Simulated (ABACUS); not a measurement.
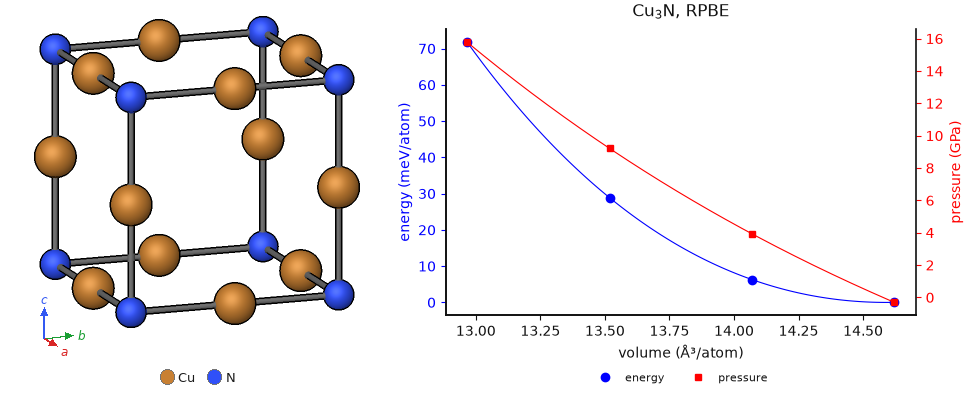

Computed with ABACUS 3.10.1: DFT in plane waves or numerical atomic orbitals with pseudopotentials, no spin polarisation; energies at scaled volumes of the given cell, shape and fractions fixed, counted from the fit's minimum, third-order Birch-Murnaghan fit. Level: RPBE.

```csv
setting,value
k mesh,5×5×5
occupations,Fermi–Dirac
smearing width,0.05 eV
potentials,SG15 ONCV 1.2 PBE
wave cutoff,1252 eV
density cutoff,5007 eV
program settings,basis pw
```

Structure:
```
Cu N
1.0
     3.80700    0.00000    0.00000
     0.00000    3.80700    0.00000
     0.00000    0.00000    3.80700
Cu N
3 1
Direct
  0.00000 0.00000 0.50000
  0.00000 0.50000 0.00000
  0.50000 0.00000 0.00000
  0.00000 0.00000 0.00000
```

Figure. Energy and pressure against volume for Cu₃N, space group Pm-3m (No. 221). The conventional cell is drawn beside the plot.

A third-order Birch–Murnaghan fit gives V0 = 14.59 Å³/atom, B0 = 102 GPa and B′ = 4.8. The energy falls from 71.75 meV/atom at volume 12.97 Å³/atom to 0.02 meV/atom at 14.62 Å³/atom. The pressure falls from 15.78 GPa at volume 12.97 Å³/atom to −0.31 GPa at 14.62 Å³/atom, and changes sign near 14.58 Å³/atom.

Limits of the calculation: the fit and the printed pressures may not fully agree, or the minimum may lie near the end of the range.

Run times: 5 timed runs behind this (RPBE equation of state; inputs of 4 atoms) took 53 s to 4.2 min of wall time each (median 66 s), on 4 MPI ranks of AMD EPYC 7571. Launch command: `OMP_NUM_THREADS=1 mpirun -np 4 abacus > log`. The hosts were shared with other jobs.
